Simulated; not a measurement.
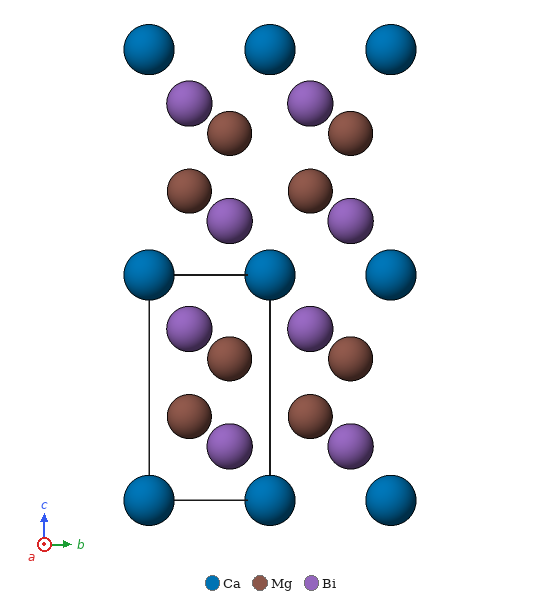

The picture looks along a close-packed row of the hexagonal mesh; c points upwards. Every atom sits on one of the three columns of the mesh; call them A, B, C in the order in which they first turn up. The sequence starts with the first layer at or above the cell's origin.

CaMg2Bi2 (space group P-3m1, No. 164): the end point of a relaxation with DFT PBE, scalar-relativistic, plane waves, PAW.

List the layers of one repeat.

Ca(A) – Bi(B) – Mg(C) – Mg(B) – Bi(C) (five layers in 7.73 Å).

Heights of the layers:

```json
{"layer": "1", "atoms (column)": "Ca(A)", "height (Å)": "0.00", "to next (Å)": "1.85"}
{"layer": "2", "atoms (column)": "Bi(B)", "height (Å)": "1.85", "to next (Å)": "1.02"}
{"layer": "3", "atoms (column)": "Mg(C)", "height (Å)": "2.88", "to next (Å)": "1.98"}
{"layer": "4", "atoms (column)": "Mg(B)", "height (Å)": "4.86", "to next (Å)": "1.02"}
{"layer": "5", "atoms (column)": "Bi(C)", "height (Å)": "5.88", "to next (Å)": "1.85"}
```

Timing: the PBE cell relaxation behind this (5 atoms in its input) took 1.7 min on one thread of Arm Neoverse V2. Launch command: `dft run input.yaml --threads 1 --pin off --max-ram 2560MiB --backend cpu --events-out ev --progress --plain --runs-dir out`. The host was shared, and the program was a development build.
